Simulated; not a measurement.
A point defect in InSe. A set of calculations on one system.

Supercell: a = 12.35 Å, b = 12.35 Å, c = 13.75 Å, α = 111.63°, β = 115.28°, γ = 96.56°.

Level of theory: DFT PBE, scalar-relativistic, plane waves, PAW.

Core electrons are frozen (PAW), so the maps are meaningful between the atoms, not at the nuclei.

### 1. The defect

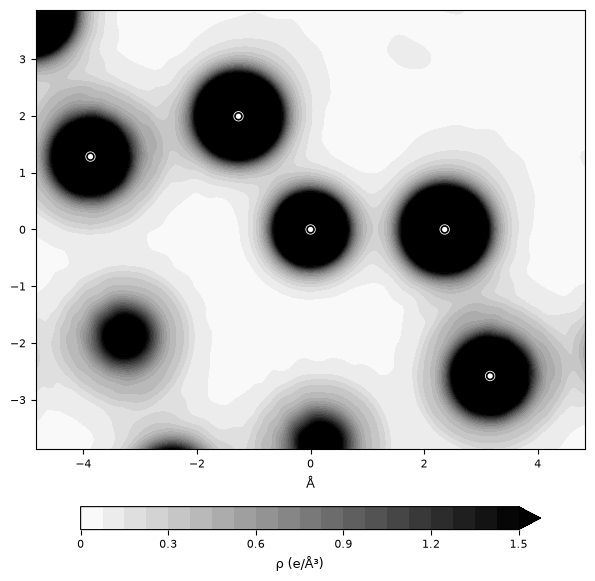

A point defect in InSe, in a 64-site supercell (relaxed): valence pseudo-density, on a plane through the defect site (centre) and two of its neighbours; periodic copies of the defect may show near the edges. Circles mark nuclei.

Host space group C2/m; k mesh 1×1×1 (Γ alone, too coarse to place levels well against the band edges), Gaussian smearing of 0.05 eV; spin-polarised. The whole host distorts in the relaxation (its database cell isn't a minimum at this level), so more than the defect changes. The defect started at one place with small seeded moments; other sites and spin states weren't tried.

Question: Which defect is it: F on a selenium site, a selenium vacancy or an indium vacancy?

Answer: F on a selenium site: the site holds an atom whose density differs from that of its host twins. Counted by group (filled d shells left out), the cell holds 1 valence electron more than the perfect one, and no moment. The electron count is odd, yet no moment remains: both spins share partly filled bands (by smearing, or filled at some k-points only), which isn't shown to be the ground state.

### 2. States near the Fermi level

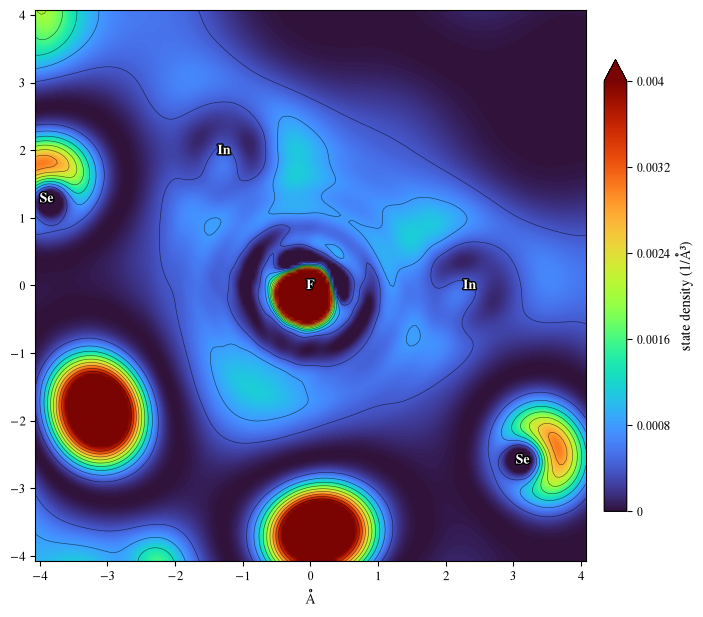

*F on a selenium site in InSe (64-site supercell, relaxed). Density of the Kohn–Sham states between −0.03 and +0.03 eV from the Fermi level, scaled to one electron: a map on a plane through the defect site (centre) and two of its neighbours; periodic copies of the defect may show near the edges.*

Question: Is this a localised defect state, and where does it sit?

Answer: The summed density of these states is spread like a band state of the host: about 15 % of it stands above the even share that like atoms far from the site hold, and about 10 % lies on the four atoms within 2.5 Å of the site, out of 64. Shares are sums over atomic cells sized by the Bader volumes. Projected on a minimal set of atomic orbitals, a measure other than the cells, its character is In 5s (45 %), Se 4p (35 %) and In 5p (10 %). The window holds 2 spin-orbitals, partly filled. The perfect supercell's gap on this k mesh is 1.4 eV (semilocal functionals narrow gaps, and a coarse mesh can miss the band edges). The defect cell has no gap at its Fermi level, and these states belong to a host band.

### 3. Another window

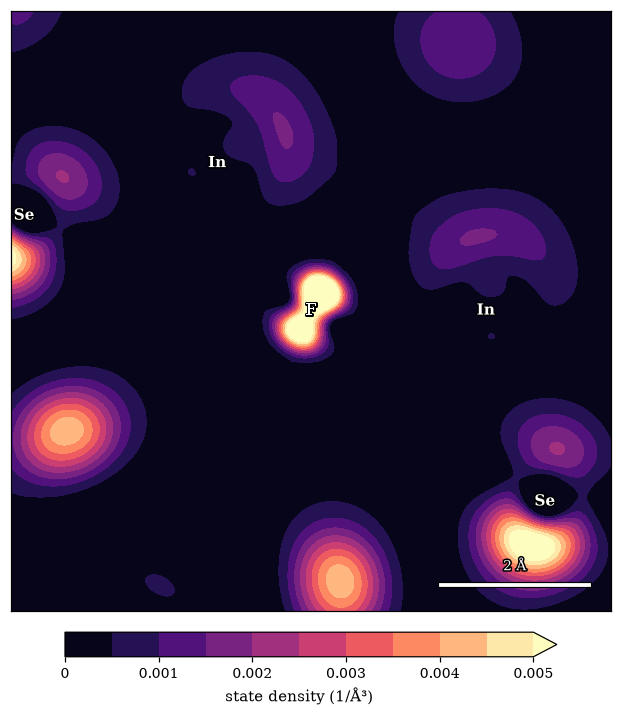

F on a selenium site in InSe (64-site supercell, relaxed). Density of the Kohn–Sham states between −1.15 and −1.09 eV from the Fermi level, scaled to one electron: a map on a plane through the defect site (centre) and two of its neighbours; periodic copies of the defect may show near the edges.

Question: Is this a localised defect state, and where does it sit?

Answer: The summed density of these states is spread over much of the cell: under 10 % lies on the four atoms within 2.5 Å of the site, out of 64.
Shares are sums over atomic cells sized by the Bader volumes.
Projected on a minimal set of atomic orbitals, a measure other than the cells, its character is Se 4p (65 %) and In 5p (30 %).
The window holds 2 spin-orbitals, filled.
The perfect supercell's gap on this k mesh is 1.4 eV (semilocal functionals narrow gaps, and a coarse mesh can miss the band edges).

### 4. Changing the charge

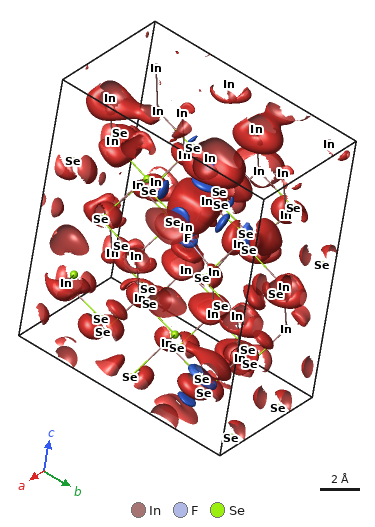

F on a selenium site in InSe (64-site supercell, charge +1 at the neutral defect's positions). Change of density from the neutral defect, for each electron removed, positive where density is lost: red surfaces at +0.0015 and blue ones at −0.0015 1/Å³, in the supercell (defect at the centre) seen at an oblique angle (the regions close to the nuclei are left out). Cores are masked to 0.9 Å (In), 0.6 Å (F) and 0.8 Å (Se).

Host space group C2/m; k mesh 1×1×1 (Γ alone, too coarse to place levels well against the band edges), Gaussian smearing of 0.05 eV; spin-polarised; the charge is compensated by a uniform background, with no correction for the cell's size. The whole host distorts in the relaxation (its database cell isn't a minimum at this level), so more than the defect changes. The F atom has relaxed 0.7 Å away from where it was put; distances are from its end position. The defect started at one place with small seeded moments; other sites and spin states weren't tried.

Question: Where does the charge come from or go?

Answer: The map is the change of the whole density, so it holds the host's screening as well as the carrier: under 10 % of it stands above the even share that like atoms far from the site hold, and about 10 % lies on the four atoms within 2.5 Å of the site, out of 64. Shares are sums over atomic cells sized by the Bader volumes. Neither charge state keeps a moment in this calculation; in the one with an odd electron count both spins share partly filled bands, which isn't shown to be the ground state. The neutral cell has no gap at its Fermi level: its highest electrons sit in a partly filled band, so moments needn't be whole; PBE's narrow gaps, its spreading of carriers and the small cell can add to this.

Run times: 3.7 min (neutral defect), 23 s (perfect supercell), 120 s (state densities) and 3.5 min (charged defect), on 8 threads of Arm Neoverse N1, with other jobs on the host.
